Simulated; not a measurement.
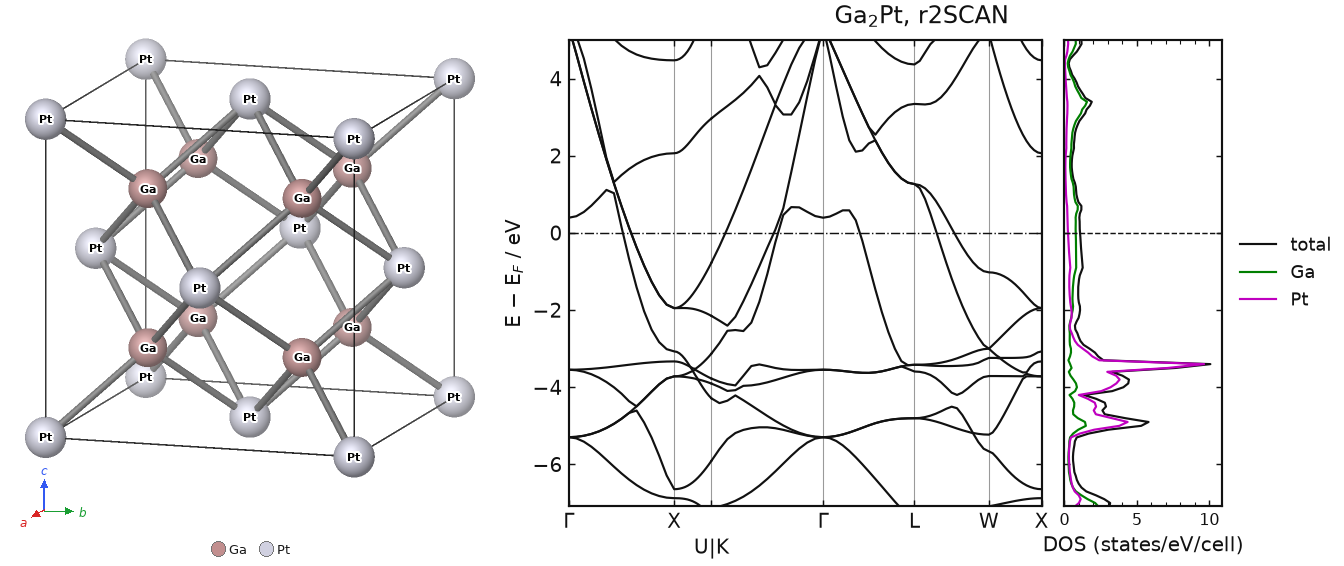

Write a caption that states what the plot shows.

Band structure and density of states of Ga2Pt, space group Fm-3m, 3 atoms in the cell, beside the structure. Method: DFT r2SCAN, scalar-relativistic, plane waves, PAW, no spin polarisation, 12×12×12 k mesh, Gaussian smearing of 0.1 eV. Energies are counted from the Fermi level. The partial curves are projected on Löwdin-orthogonalised atomic shells.

A metal: 3 bands cross the Fermi level along this path. Bands cross the Fermi level on Γ–X, K–Γ, Γ–L and L–W, and not on X–U and W–X. At X the nearest levels lie 1.95 eV below and 2.07 eV above the Fermi level. The density of states at the Fermi level is about 1.1 per eV and cell (mean within 0.25 eV), or 0.36 per atom.

Spin-orbit coupling is left out, which matters for Pt.

The r2SCAN single point behind this (3 atoms in its input) took 61 s of wall time on one thread of Arm Neoverse V2, with a peak memory of 0.56 GiB. The host was shared with other jobs. The program was a development build.
